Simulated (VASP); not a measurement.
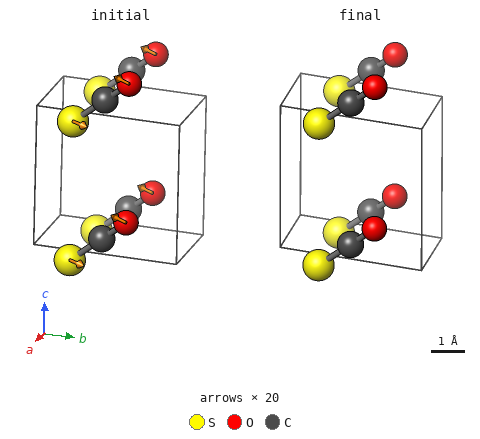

The structure of solid CSO (set up in Cm) before (left) and after (right) a relaxation, at one scale. The orange arrows give the displacements (the part carried along by the change of the cell is left out), 20 times their true length.

Style: ball-and-stick. Shown: the cell of the calculation, repeated 2 × 1 × 2 with one cell outlined, slightly off an axis.

The run lets cell and atoms move.

The calculation used Kohn-Sham DFT of a periodic cell, HSE06, VASP PAW PBE potentials, recommended in VASP.

The input:
```
PREC = Accurate ; ENCUT = 600
EDIFF = 1E-6 ; ISMEAR = 0
SIGMA = 0.02 ; LREAL = False
LASPH = True ; NELM = 60
ALGO = Normal ; ISIF = 3
LWAVE = False ; LCHARG = False
GGA = PE ; LHFCALC = True
HFSCREEN = 0.2 ; PRECFOCK = Fast
IBRION = 2 ; NSW = 60
EDIFFG = -0.01 ; ISTART = 1
KPAR = 4
```

Launched with:
```bash
cat potpaw_PBE.64/S/POTCAR potpaw_PBE.64/O/POTCAR potpaw_PBE.64/C/POTCAR > POTCAR
cp INCAR.step1 INCAR
mpirun -np 4 vasp_std > vasp.out
cp INCAR.step2 INCAR
mpirun -np 4 vasp_std > vasp.out
```

Summarise the run.

Answer. The relaxation stopped without meeting its thresholds, so the last structure isn't shown to be converged. After 59 geometry steps the energy has fallen by 7.7 meV per atom. The largest force component goes from 1.2 to 0.041 eV/Å. Pressure: −1.88 GPa at the start and 0.06 GPa at the end. The O atom moves most relative to the cell: 0.036 Å along [−1 −1 0]. Largest moves by element: O 0.036 Å, S 0.034 Å, C 0.003 Å. Cell: a = b 4.464 → 4.411 Å (−1.2 %), c 4.245 → 4.323 Å (+1.8 %), α 97.3° → 99.6°, β 97.3° → 99.6°, γ 108.7° → 103.5°. Volume +0.8 %. Near-neighbour distances that change, for instance: C–O 1.177 → 1.161 Å, C–S 1.558 → 1.547 Å. The space group stays Cm (No. 8). At step 1 the optimiser overshot: the energy rose above the start, and later steps came back.

Timing: the HSE06 cell relaxation behind this (3 atoms in its input) lasted 47 min of wall time on 4 MPI ranks of AMD EPYC 9R45 (Zen 5). The host was shared with other jobs.
